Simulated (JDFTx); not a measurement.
# GaAs: geometry relaxation (part 2 of 2)

The same run, continued: GaAs (2 atoms in the cell); Kohn-Sham DFT of a periodic cell, PBE with D3(BJ), PseudoDojo-SR-PBE-0.5-standard, no spin polarisation (JDFTx 1.7.0 (patched build)); cutoff 1142.88 eV, 8×8×8 k-mesh, fermi-dirac of 0.05 eV. The structure derives from an entry of the Crystallography Open Database.

What the program printed, continued
```
-------- Electronic minimization -----------
Will mix electronic density at each iteration.
	FillingsUpdate:  mu: +0.332728576  nElectrons: 28.000000
	FillingsUpdate:  mu: +0.326197171  nElectrons: 28.000000
SCF: Cycle:  0   F: -163.111767182182263   dF: -1.262e-04   |Residual|: 1.150e-03   |deigs|: 7.751e-05
	FillingsUpdate:  mu: +0.326317716  nElectrons: 28.000000
SCF: Cycle:  1   F: -163.111768139023951   dF: -9.568e-07   |Residual|: 4.927e-04   |deigs|: 3.101e-04
	FillingsUpdate:  mu: +0.326422524  nElectrons: 28.000000
SCF: Cycle:  2   F: -163.111768469754679   dF: -3.307e-07   |Residual|: 2.450e-04   |deigs|: 2.425e-04
	FillingsUpdate:  mu: +0.326421652  nElectrons: 28.000000
SCF: Cycle:  3   F: -163.111768497407496   dF: -2.765e-08   |Residual|: 1.437e-04   |deigs|: 2.769e-05
	FillingsUpdate:  mu: +0.326446600  nElectrons: 28.000000
SCF: Cycle:  4   F: -163.111768503650012   dF: -6.243e-09   |Residual|: 8.726e-05   |deigs|: 2.398e-05
	FillingsUpdate:  mu: +0.326446780  nElectrons: 28.000000
SCF: Cycle:  5   F: -163.111768505984458   dF: -2.334e-09   |Residual|: 2.863e-05   |deigs|: 1.183e-05
	FillingsUpdate:  mu: +0.326449165  nElectrons: 28.000000
SCF: Cycle:  6   F: -163.111768506688747   dF: -7.043e-10   |Residual|: 2.524e-05   |deigs|: 8.907e-06
	FillingsUpdate:  mu: +0.326449251  nElectrons: 28.000000
SCF: Cycle:  7   F: -163.111768506925699   dF: -2.370e-10   |Residual|: 1.374e-05   |deigs|: 2.640e-06
SCF: Converged (|Delta E|<1.000000e-09 for 2 iters).

Setting wave functions to eigenvectors of Hamiltonian

Computing DFT-D3 correction:
# coordination-number As 4.234
# coordination-number Ga 4.159
# diagonal-C6 As 224.29
# diagonal-C6 Ga 172.32
EvdW_6 =   -0.013062
EvdW_8 =   -0.010527
# Lattice vectors:
R =
[            0      5.36239      5.36239  ]
[      5.36239            0      5.36239  ]
[      5.36239      5.36239            0  ]
unit cell volume = 308.393

# Strain tensor in Cartesian coordinates:
[   0.00382166            0            0  ]
[            0   0.00382166            0  ]
[            0            0   0.00382166  ]

# Stress tensor in Cartesian coordinates [Eh/a0^3]:
[ -3.41197e-06            0            0  ]
[            0 -3.41197e-06            0  ]
[            0            0 -3.41197e-06  ]

# Ionic positions in cartesian coordinates:
ion As   8.043581273894654   8.043581273894654   8.043581273894654 1
ion Ga  -0.000000000000000   0.000000000000000   0.000000000000000 1

# Forces in Cartesian coordinates:
force As  -0.000000000000000   0.000000000000000   0.000000000000000 1
force Ga  -0.000000000000000  -0.000000000000000   0.000000000000000 1

# Energy components:
   Eewald =      -98.7988409647945787
       EH =       57.5936534368425654
     Eloc =     -145.0622683593400950
      Enl =      -90.4791658933673517
     EvdW =       -0.0235887747690305
      Exc =      -44.7151933272520239
 Exc_core =       19.4766446033156946
       KE =      138.8969926493763580
-------------------------------------
     Etot =     -163.1117666299884661
       TS =        0.0000018769372434
-------------------------------------
        F =     -163.1117685069256993

LatticeMinimize: Iter:   2  F: -163.111768506925699  |grad|_K:  2.708e-04  alpha:  1.000e+00  linmin: -1.000e+00

#--- Lowdin population analysis ---
# oxidation-state As -0.021
# oxidation-state Ga +0.059

Computing DFT-D3 correction:
# coordination-number As 4.231
# coordination-number Ga 4.157
# diagonal-C6 As 224.29
# diagonal-C6 Ga 172.32
EvdW_6 =   -0.013042
EvdW_8 =   -0.010510

-------- Electronic minimization -----------
Will mix electronic density at each iteration.
	FillingsUpdate:  mu: +0.326449251  nElectrons: 28.000000
	FillingsUpdate:  mu: +0.325489689  nElectrons: 28.000000
SCF: Cycle:  0   F: -163.111769177413720   dF: -2.722e-06   |Residual|: 1.717e-04   |deigs|: 1.814e-06
	FillingsUpdate:  mu: +0.325507835  nElectrons: 28.000000
SCF: Cycle:  1   F: -163.111769215430371   dF: -3.802e-08   |Residual|: 7.196e-05   |deigs|: 4.677e-05
	FillingsUpdate:  mu: +0.325522713  nElectrons: 28.000000
SCF: Cycle:  2   F: -163.111769224763634   dF: -9.333e-09   |Residual|: 3.473e-05   |deigs|: 3.483e-05
	FillingsUpdate:  mu: +0.325522791  nElectrons: 28.000000
SCF: Cycle:  3   F: -163.111769225738470   dF: -9.748e-10   |Residual|: 3.262e-05   |deigs|: 9.229e-07
	FillingsUpdate:  mu: +0.325524158  nElectrons: 28.000000
SCF: Cycle:  4   F: -163.111769226030162   dF: -2.917e-10   |Residual|: 1.696e-05   |deigs|: 2.513e-06
SCF: Converged (|Delta E|<1.000000e-09 for 2 iters).

Setting wave functions to eigenvectors of Hamiltonian

Computing DFT-D3 correction:
# coordination-number As 4.231
# coordination-number Ga 4.157
# diagonal-C6 As 224.29
# diagonal-C6 Ga 172.32
EvdW_6 =   -0.013042
EvdW_8 =   -0.010510
# Lattice vectors:
R =
[            0      5.36492      5.36492  ]
[      5.36492            0      5.36492  ]
[      5.36492      5.36492            0  ]
unit cell volume = 308.83

# Strain tensor in Cartesian coordinates:
[   0.00429557            0            0  ]
[            0   0.00429557            0  ]
[            0            0   0.00429557  ]

# Stress tensor in Cartesian coordinates [Eh/a0^3]:
[  4.20914e-07            0            0  ]
[            0  4.20914e-07            0  ]
[            0            0  4.20914e-07  ]

# Ionic positions in cartesian coordinates:
ion As   8.047378647029534   8.047378647029532   8.047378647029532 1
ion Ga  -0.000000000000000   0.000000000000000   0.000000000000000 1

# Forces in Cartesian coordinates:
force As   0.000000000000000  -0.000000000000000   0.000000000000000 1
force Ga   0.000000000000000  -0.000000000000000  -0.000000000000000 1

# Energy components:
   Eewald =      -98.7522200611566063
       EH =       57.6225126501519398
     Eloc =     -145.1368986859782524
      Enl =      -90.4802771398177583
     EvdW =       -0.0235527678074785
      Exc =      -44.7145132711719739
 Exc_core =       19.4766445152969752
       KE =      138.8965375784409844
-------------------------------------
     Etot =     -163.1117671820421720
       TS =        0.0000020439879831
-------------------------------------
        F =     -163.1117692260301624

LatticeMinimize: Iter:   3  F: -163.111769226030162  |grad|_K:  3.345e-05  alpha:  1.000e+00  linmin:  1.000e+00

#--- Lowdin population analysis ---
# oxidation-state As -0.021
# oxidation-state Ga +0.060

Computing DFT-D3 correction:
# coordination-number As 4.231
# coordination-number Ga 4.157
# diagonal-C6 As 224.29
# diagonal-C6 Ga 172.32
EvdW_6 =   -0.013044
EvdW_8 =   -0.010512

-------- Electronic minimization -----------
Will mix electronic density at each iteration.
	FillingsUpdate:  mu: +0.325524158  nElectrons: 28.000000
	FillingsUpdate:  mu: +0.325626674  nElectrons: 28.000000
SCF: Cycle:  0   F: -163.111769213484337   dF: -2.362e-08   |Residual|: 1.204e-05   |deigs|: 3.271e-07
	FillingsUpdate:  mu: +0.325625135  nElectrons: 28.000000
SCF: Cycle:  1   F: -163.111769219555470   dF: -6.071e-09   |Residual|: 1.007e-05   |deigs|: 3.411e-06
	FillingsUpdate:  mu: +0.325623722  nElectrons: 28.000000
SCF: Cycle:  2   F: -163.111769219749590   dF: -1.941e-10   |Residual|: 3.650e-06   |deigs|: 3.621e-06
	FillingsUpdate:  mu: +0.325622750  nElectrons: 28.000000
SCF: Cycle:  3   F: -163.111769219776562   dF: -2.697e-11   |Residual|: 2.054e-06   |deigs|: 2.164e-06
SCF: Converged (|Delta E|<1.000000e-09 for 2 iters).

Setting wave functions to eigenvectors of Hamiltonian

Computing DFT-D3 correction:
# coordination-number As 4.231
# coordination-number Ga 4.157
# diagonal-C6 As 224.29
# diagonal-C6 Ga 172.32
EvdW_6 =   -0.013044
EvdW_8 =   -0.010512
LatticeMinimize: 	Wolfe criterion not satisfied: alpha: 1  (E-E0)/|gdotd0|: 0.327742  gdotd/gdotd0: -0.720976 (taking cubic step)

Computing DFT-D3 correction:
# coordination-number As 4.231
# coordination-number Ga 4.157
# diagonal-C6 As 224.29
# diagonal-C6 Ga 172.32
EvdW_6 =   -0.013043
EvdW_8 =   -0.010511

-------- Electronic minimization -----------
Will mix electronic density at each iteration.
	FillingsUpdate:  mu: +0.325622750  nElectrons: 28.000000
	FillingsUpdate:  mu: +0.325549407  nElectrons: 28.000000
SCF: Cycle:  0   F: -163.111769222454001   dF: -1.247e-08   |Residual|: 8.284e-06   |deigs|: 2.683e-07
	FillingsUpdate:  mu: +0.325550520  nElectrons: 28.000000
SCF: Cycle:  1   F: -163.111769225910905   dF: -3.457e-09   |Residual|: 7.396e-06   |deigs|: 2.340e-06
	FillingsUpdate:  mu: +0.325551173  nElectrons: 28.000000
SCF: Cycle:  2   F: -163.111769226007596   dF: -9.669e-11   |Residual|: 4.031e-06   |deigs|: 1.796e-06
	FillingsUpdate:  mu: +0.325552205  nElectrons: 28.000000
SCF: Cycle:  3   F: -163.111769226030674   dF: -2.308e-11   |Residual|: 2.427e-06   |deigs|: 2.565e-06
SCF: Converged (|Delta E|<1.000000e-09 for 2 iters).

Setting wave functions to eigenvectors of Hamiltonian

Computing DFT-D3 correction:
# coordination-number As 4.231
# coordination-number Ga 4.157
# diagonal-C6 As 224.29
# diagonal-C6 Ga 172.32
EvdW_6 =   -0.013043
EvdW_8 =   -0.010511
# Lattice vectors:
R =
[            0      5.36485      5.36485  ]
[      5.36485            0      5.36485  ]
[      5.36485      5.36485            0  ]
unit cell volume = 308.818

# Strain tensor in Cartesian coordinates:
[   0.00428258            0            0  ]
[            0   0.00428258            0  ]
[            0            0   0.00428258  ]

# Stress tensor in Cartesian coordinates [Eh/a0^3]:
[ -9.84963e-08            0            0  ]
[            0 -9.84963e-08            0  ]
[            0            0 -9.84963e-08  ]

# Ionic positions in cartesian coordinates:
ion As   8.047274563788056   8.047274563788056   8.047274563788056 1
ion Ga  -0.000000000000000   0.000000000000000   0.000000000000000 1

# Forces in Cartesian coordinates:
force As   0.000000000000000   0.000000000000000  -0.000000000000000 1
force Ga  -0.000000000000000  -0.000000000000000   0.000000000000000 1

# Energy components:
   Eewald =      -98.7534973198215908
       EH =       57.6217024231524988
     Eloc =     -145.1348303430081614
      Enl =      -90.4802705499519107
     EvdW =       -0.0235537539219858
      Exc =      -44.7145315496057663
 Exc_core =       19.4766445173472675
       KE =      138.8965693886213160
-------------------------------------
     Etot =     -163.1117671871882919
       TS =        0.0000020388423871
-------------------------------------
        F =     -163.1117692260306740

LatticeMinimize: Iter:   4  F: -163.111769226030674  |grad|_K:  7.828e-06  alpha:  2.643e-01  linmin:  1.000e+00
LatticeMinimize: Converged (|Delta F|<1.000000e-06 for 2 iters).

#--- Lowdin population analysis ---
# oxidation-state As -0.021
# oxidation-state Ga +0.060

Dumping 'run.eigStats' ...
	eMin: -0.976729 at state 20 ( [ +0.000000 +0.500000 +0.500000 ] spin 0 )
	HOMO: +0.316752 at state 0 ( [ +0.000000 +0.000000 +0.000000 ] spin 0 )
	mu  : +0.325552
	LUMO: +0.332176 at state 0 ( [ +0.000000 +0.000000 +0.000000 ] spin 0 )
	eMax: +0.836781 at state 19 ( [ +0.000000 +0.375000 -0.375000 ] spin 0 )
	HOMO-LUMO gap: +0.015424
	Optical gap  : +0.015424 at state 0 ( [ +0.000000 +0.000000 +0.000000 ] spin 0 )
Done!
```

Trajectory as extended XYZ (Å, eV, eV/Å), 5 frames, from step=0 to step=4
```
2
Lattice="0.0000 2.8268 2.8268 2.8268 0.0000 2.8268 2.8268 2.8268 0.0000" Properties=species:S:1:pos:R:3:forces:R:3 step=0 energy=-4438.49572
As    4.2403    4.2403    4.2403    0.0000   0.0000   0.0000
Ga    0.0000    0.0000    0.0000    0.0000   0.0000   0.0000
2
Lattice="0.0000 2.8286 2.8286 2.8286 0.0000 2.8286 2.8286 2.8286 0.0000" Properties=species:S:1:pos:R:3:forces:R:3 step=1 energy=-4438.49616
As    4.2429    4.2429    4.2429    0.0000   0.0000   0.0000
Ga    0.0000    0.0000    0.0000    0.0000   0.0000   0.0000
2
Lattice="0.0000 2.8377 2.8377 2.8377 0.0000 2.8377 2.8377 2.8377 0.0000" Properties=species:S:1:pos:R:3:forces:R:3 step=2 energy=-4438.49733
As    4.2565    4.2565    4.2565    0.0000   0.0000   0.0000
Ga    0.0000    0.0000    0.0000    0.0000   0.0000   0.0000
2
Lattice="0.0000 2.8390 2.8390 2.8390 0.0000 2.8390 2.8390 2.8390 0.0000" Properties=species:S:1:pos:R:3:forces:R:3 step=3 energy=-4438.49735
As    4.2585    4.2585    4.2585    0.0000   0.0000   0.0000
Ga    0.0000    0.0000    0.0000    0.0000   0.0000   0.0000
2
Lattice="0.0000 2.8390 2.8390 2.8390 0.0000 2.8390 2.8390 2.8390 0.0000" Properties=species:S:1:pos:R:3:forces:R:3 step=4 energy=-4438.49735
As    4.2584    4.2584    4.2584    0.0000   0.0000   0.0000
Ga    0.0000    0.0000    0.0000    0.0000   0.0000   0.0000
```

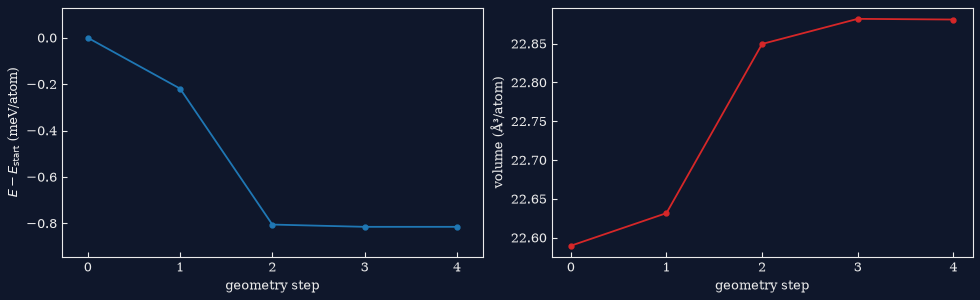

*Progress of the relaxation, step by step (steps are counted from 0).*

No atom moves by more than 0.005 Å relative to the cell. Cell: a = b = c 5.654 → 5.678 Å (+0.4 %). Volume +1.3 %. Distances before and after: As1–Ga2 2.448 → 2.459 Å. The space group stays F-43m (No. 216). After 4 geometry steps the energy has fallen by 0.8 meV per atom. All forces vanish by symmetry, so only the cell relaxes. (Atoms are counted from 1 in the order of the input.)

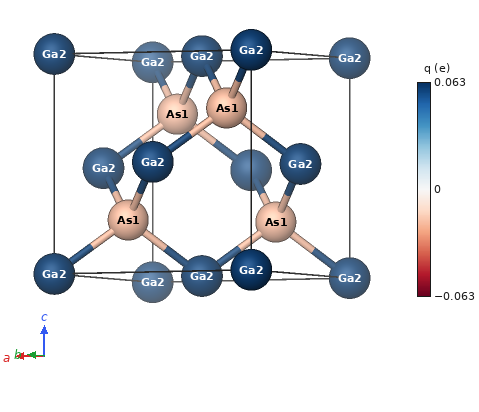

*Löwdin charges, as the colour of each atom (ball-and-stick view of the cell 4 times as large as that of the calculation, set on its symmetry axes, seen at an oblique angle; atoms are numbered from 1 in the order of the input).*

By element: As −0.02 and Ga +0.06 e.

The run was set up as follows.

Input
```
lattice \
    0.0000000000     5.3419722954     5.3419722954 \
    5.3419722954     0.0000000000     5.3419722954 \
    5.3419722954     5.3419722954     0.0000000000
coords-type Cartesian
ion As     8.0129584431     8.0129584431     8.0129584431 1
ion Ga     0.0000000000     0.0000000000     0.0000000000 1

ion-species pseudo/As.upf
ion-species pseudo/Ga.upf
elec-cutoff 42 336
elec-ex-corr gga-PBE
van-der-waals D3BJ
kpoint-folding 8 8 8
elec-smearing Fermi 0.0018374661
elec-n-bands 21
electronic-SCF nIterations 100 energyDiffThreshold 1e-09
electronic-minimize nIterations 30 energyDiffThreshold 1e-7
forces-output-coords Cartesian
lattice-minimize nIterations 40 energyDiffThreshold 1e-6

dump-name run.$VAR
dump End Ecomponents EigStats BandEigs Kpoints Forces Stress ElecDensity Dtot KEdensity
```

Launch command:
```bash
jdftx -c 1 -i GaAs.in -o GaAs.out
```

Summary

```tsv
quantity	value
outcome	converged
space group (tolerance 0.01 Å)	F-43m (216)
electrons treated	28
free energy	−4438.4974 eV
Fermi energy	8.859 eV
gap on the k-point mesh	0.42 eV
pressure	0.00 GPa
final volume	45.76 Å³
largest force (length of the vector) at the end	under 0.001 eV/Å
final cell	a = 4.015 Å, b = 4.015 Å, c = 4.015 Å, α = 60.00°, β = 60.00°, γ = 60.00°
hardware	1 thread of Arm Neoverse V2, 24 GiB of memory available, shared host
```
